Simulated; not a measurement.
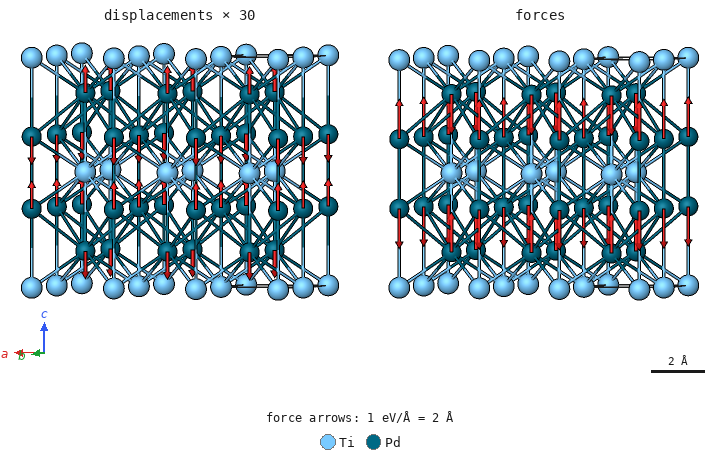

Left: a symmetric starting cell of TiPd2, with red arrows for the displacements applied to it (without the part that the change of the cell carries along). Right: the displaced structure with the computed forces. Besides, the cell is strained by −1.1 % along c and −2.6 % across it (volume −6.0 %). A ball-and-stick model of the conventional cell (2 times the calculation's cell), repeated 3 × 2 × 1 with one cell outlined, seen from a free direction. Lengths and directions refer to the drawn axes.

Computed with DFT PBE, scalar-relativistic, plane waves, PAW. (plane-wave cutoff 420 eV; k-point mesh 18 × 18 × 18; occupations gaussian; smearing width 0.1 eV; no spin polarisation)

> Describe the distortion and the response.

The Pd atoms are displaced by 0.04 Å relative to the cell. No relaxation follows. The starting cell wasn't computed here and needn't be at equilibrium, so the pressure needn't be due to the change alone. The pressure is 11.4 GPa (not all of it need come from the change, since the unchanged cell can be under pressure at this level too). The principal stresses (compression positive) are 12.3 GPa along c and 10.9 GPa across it. The largest forces, 0.78 eV/Å, act on 2 Pd atoms of the calculation's cell. The forces point straight back along the displacements (cosine −1.00). Among the bonded contacts that change: Pd–Pd 2.753 → 2.652 Å, Pd–Ti 2.694 → 2.617 Å, Pd–Pd 2.835 → 2.819 Å, Pd–Ti 3.012 → 3.016 Å. The space group stays I4/mmm (No. 139).

Cost: the PBE single point behind this (3 atoms in its input) took 12 s (wall time) on one thread (processor not recorded). The command was `dft run input.yaml --threads 1 --pin off --max-ram 1331MiB --backend cpu --events-out ev --progress --plain --runs-dir out`. The program was a development build.
